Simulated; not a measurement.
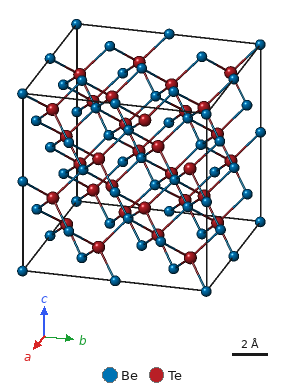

This is the input geometry for a relaxation of a defect cell of composition Be15Te16 (cell charge −2). A ball-and-stick model of the conventional cell (2 times the calculation's cell), seen from a free direction. Lengths and directions refer to the drawn axes.

Case: Be vacancy (site a), charge -2, atoms relaxed at the host's cell.

Method: DFT PBEsol, scalar-relativistic, plane waves, PAW.

Input
```yaml
crystal:
  lattice:
    - [5.6059105095, 5.6059105095, 5.6059105095]
    - [-5.6059105095, 5.6059105095, -5.6059105095]
    - [-5.6059105095, -5.6059105095, 5.6059105095]
  atoms:
    - { symbol: Be, position: [0.5, 0.4983699482, -0.0045327353] }
    - { symbol: Be, position: [0.7454672647, 0.4983699482, 0.75] }
    - { symbol: Be, position: [0.5, 0.25, 0.25] }
    - { symbol: Be, position: [0.7516300518, 0.2470973165, 0.0016300518] }
    - { symbol: Be, position: [0.0, 0.25, 0.75] }
    - { symbol: Be, position: [0.5, -0.0045327353, 0.4983699482] }
    - { symbol: Be, position: [0.7516300518, 0.0016300518, 0.2470973165] }
    - { symbol: Be, position: [-0.0029026835, 0.0016300518, 0.0016300518] }
    - { symbol: Be, position: [0.2483699482, -0.0045327353, 0.75] }
    - { symbol: Be, position: [0.7454672647, 0.75, 0.4983699482] }
    - { symbol: Be, position: [0.0, 0.75, 0.25] }
    - { symbol: Be, position: [0.2483699482, 0.75, -0.0045327353] }
    - { symbol: Be, position: [0.0029026835, 0.5045327353, 0.5045327353] }
    - { symbol: Be, position: [0.2545327353, 0.5045327353, 0.2529026835] }
    - { symbol: Be, position: [0.2545327353, 0.2529026835, 0.5045327353] }
    - { symbol: Te, position: [0.7459740695, -0.0040259305, -0.0040259305], spin: 0.5 }
    - { symbol: Te, position: [0.7496345927, 0.75, 0.2487811176] }
    - { symbol: Te, position: [-0.0012188824, 0.75, -0.0003654073] }
    - { symbol: Te, position: [0.7491465249, 0.5003654073, 0.5003654073] }
    - { symbol: Te, position: [0.0012188824, 0.5008534751, 0.2512188824] }
    - { symbol: Te, position: [0.2503654073, 0.5003654073, -0.0008534751] }
    - { symbol: Te, position: [0.7496345927, 0.2487811176, 0.75] }
    - { symbol: Te, position: [0.0012188824, 0.2512188824, 0.5008534751] }
    - { symbol: Te, position: [0.2508534751, 0.2512188824, 0.2512188824] }
    - { symbol: Te, position: [0.5, 0.2487811176, -0.0003654073] }
    - { symbol: Te, position: [-0.0012188824, -0.0003654073, 0.75] }
    - { symbol: Te, position: [0.2503654073, -0.0008534751, 0.5003654073] }
    - { symbol: Te, position: [0.5, -0.0003654073, 0.2487811176] }
    - { symbol: Te, position: [0.2540259305, 0.75, 0.75], spin: 0.5 }
    - { symbol: Te, position: [0.5, 0.75, 0.5040259305], spin: 0.5 }
    - { symbol: Te, position: [0.5, 0.5040259305, 0.75], spin: 0.5 }
  host:
    lattice:
      - [0.0, 2.8029552548, 2.8029552548]
      - [2.8029552548, 0.0, 2.8029552548]
      - [2.8029552548, 2.8029552548, 0.0]
    atoms:
      - { symbol: Be, position: [0.0, 0.0, 0.0] }
      - { symbol: Te, position: [0.75, 0.75, 0.75] }
total_charge: -2
basis:
  ecutwfc: 420
  xc_grid: 2
kpoints:
  mp_grid: { grid: [2, 2, 2], shift: [0.5, 0.5, 0.5] }
hamiltonian:
  xc: pbesol
scf:
  occupations: { method: gaussian, width: 0.01 }
output:
  forces: true
  stress: false
  eigenvalues: true
  populations: true
  charged_corrections:
    defect_position: [0.5, 0.75, 0.75]
    epsilon: [[8.5625, 0.0, 0.0], [0.0, 8.5625, 0.0], [0.0, 0.0, 8.5625]]
  write_density: true
  write_potential: true
  elf: true
  volumetric_format: npy
magnetization:
  spin_polarized: true
relax:
  adjacent_minimum: "off"
  f_tol: 0.025
  max_steps: 45
```

Run as
```bash
dft run input.yaml --threads 4 --pin off --max-ram 6144MiB --backend cpu --events-out ev --progress --plain --runs-dir out
```

**What does the optimiser find from here?**

Over 1 accepted move (2 points after the start) the energy falls by 25.4 meV per cell of the calculation. Largest force component: 0.15 eV/Å at the start, 0.011 eV/Å at the end. The line search rejected the trial step at point 1 of the run, counted from 0. The largest moves, 0.028 Å, are those of 12 atoms (Be1, Be2, Be4, Be6 and others). Be15 goes roughly along +b. Largest moves by element: Be 0.028 Å, Te 0.012 Å. The lattice vectors keep their values. Some distances before and after: Be10–Te30 2.402 → 2.387 Å, Be10–Te19 2.442 → 2.457 Å, Be10–Te17 2.437 → 2.432 Å. The program noted that the starting moments weren't kept. Cost: 24 s on 4 threads of AMD EPYC 9R45 96-Core Processor (Zen 5), on a shared host, peak memory 2.6 GiB.

Limits of the set-up: the cell is charged, on a uniform background, and energies carry no finite-size correction.
